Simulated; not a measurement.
Given this structure:

```cif
data_structure
_symmetry_space_group_name_H-M 'P 1'
_symmetry_Int_Tables_number 1
_cell_length_a 3.5721
_cell_length_b 3.5721
_cell_length_c 12.1945
_cell_angle_alpha 90.000
_cell_angle_beta 90.000
_cell_angle_gamma 90.000
_cell_volume 155.60
loop_
_atom_site_label
_atom_site_type_symbol
_atom_site_fract_x
_atom_site_fract_y
_atom_site_fract_z
_atom_site_occupancy
Ca1 Ca 0.00000 0.00000 0.34681 1
Ca2 Ca 0.50000 0.50000 0.15319 1
Ni1 Ni 0.00000 0.00000 0.00000 1
N1 N 0.00000 0.00000 0.14331 1
N2 N 0.50000 0.50000 0.35669 1
Ca3 Ca 0.50000 0.50000 0.84681 1
Ca4 Ca 0.00000 0.00000 0.65319 1
Ni2 Ni 0.50000 0.50000 0.50000 1
N3 N 0.50000 0.50000 0.64331 1
N4 N 0.00000 0.00000 0.85669 1
```

Summarise the structure in words.

Answer. Its composition is Ca2NiN2. Space group I4/mmm (No. 139), lattice body-centred tetragonal. The cell comprises 2 formula units: 4 Ca, 2 Ni, 4 N. The coordination shell of Ca holds five N in a square pyramidal arrangement at 2.48 to 2.53 Å. Each Ni has two N in a linear arrangement at 1.75 Å. The N atoms are each bonded to five Ca and one Ni in a distorted octahedral arrangement (2.48 to 2.53 Å to Ca, 1.75 Å to Ni). With all bonds counted the structure is a three-dimensional framework. Leaving out the bonds to Ca, what remains is separate NiN2 groups.

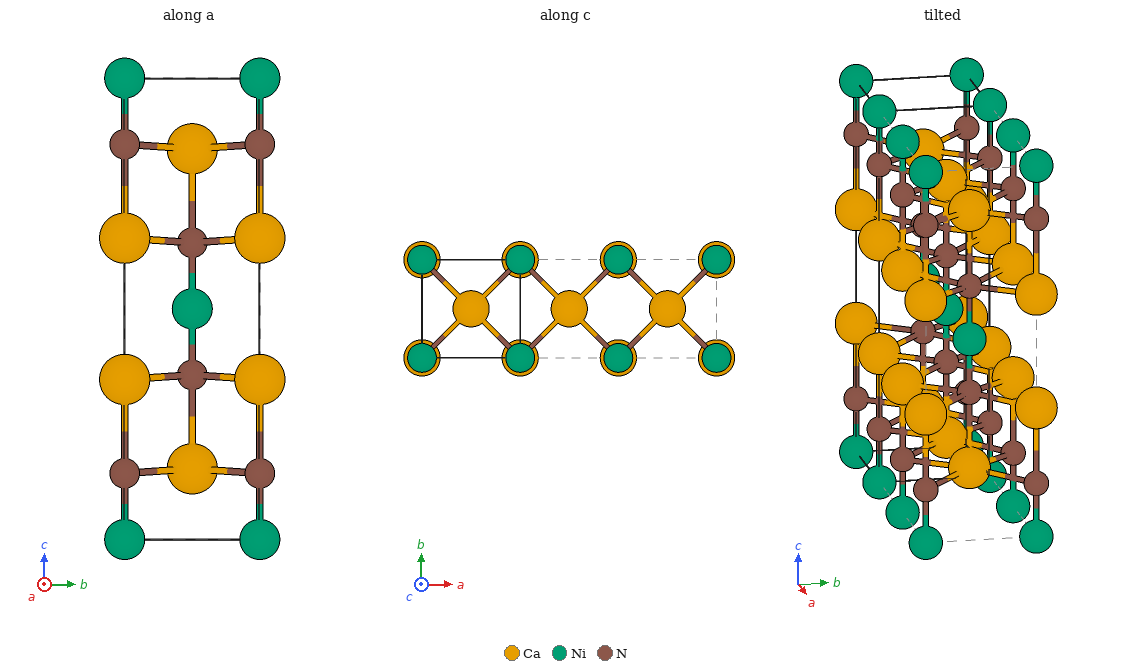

The crystal in a ball-and-stick representation, seen along the a axis, along the c axis and slightly off an axis. The structure is repeated 3×1×1 times; solid lines mark one conventional unit cell.

Starting structure: a measured structure from the Crystallography Open Database. Earlier steps of the study, as a rule a relaxation of our own, may have changed the cell and positions, so they can lie some per cent off the listed ones. It was run through an electronic-structure code as a DFT input.

The PBE single point behind this (5 atoms in its input) took 92 s on one thread of Intel Xeon Platinum 8581C (Emerald Rapids), with a peak memory of 1 GiB. Launch command: `dft run input.yaml --threads 1 --pin off --max-ram 2560MiB --backend cpu --events-out ev --progress --plain --runs-dir out`. The host was shared, so the time is rough. The program was a development build.
